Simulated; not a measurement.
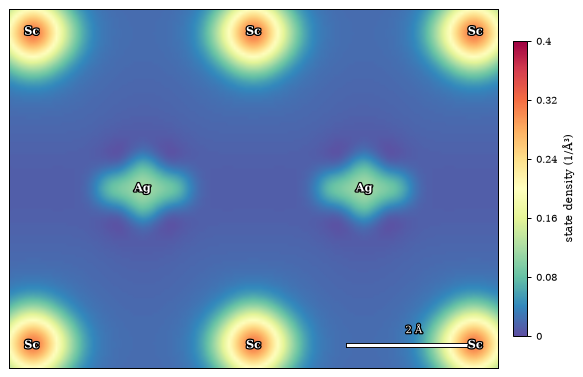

Figure 1: ScAg. Density of the Kohn–Sham states from −0.25 to +0.25 eV about the Fermi level (the states at the Fermi level), scaled to one electron a cell: a map on the (011) plane of the conventional cell.

Space group Pm-3m; the calculation finds a residual pressure of about 2 GPa at this fixed cell.

Level of theory: DFT PBE, scalar-relativistic, plane waves, PAW.

Core electrons are frozen (PAW), so the fields are smoothed inside the atomic spheres.

> Describe these states.

Löwdin projections on the PAW files' atomic orbitals give Sc 3d (85 %).
In space (atomic cells sized by Bader volumes) the density divides as Sc about 50 % and Ag about 50 %. The two measures disagree here: the projection uses a minimal set of atomic orbitals, while the spatial cells share out diffuse density by volume.

The run took 2.3 s on 1 thread of Arm Neoverse V1, on a shared host, peak memory 0.33 GiB.
